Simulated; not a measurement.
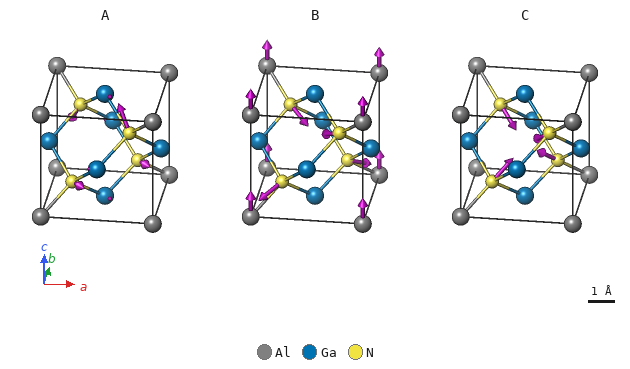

Modes of a crystal of AlGa$_{3}$N$_{4}$, space group P-43m (No. 215), at the zone centre (one member of each degenerate set). The purple arrows give the relative displacements of the atoms. The picture is a ball-and-stick view of the cell of the calculation, seen from a free direction.

Theory: DFT r2SCAN, scalar-relativistic, plane waves, PAW.

Frequencies are those without the non-analytic (LO–TO) term.

Q: Give the symmetry species and the selection rules of each.

A: A is T₁, silent by symmetry (neither infrared- nor Raman-active) (607 cm⁻¹). B is T₂, infrared- and Raman-active by symmetry (662 cm⁻¹). C is A₁, Raman-active by symmetry (712 cm⁻¹).

A run of the r2SCAN phonon calculation behind this took 2.9 min (wall time) on 2 threads of Arm Neoverse V1, with a peak memory of 1.1 GiB. The host was shared, and the program was a development build.
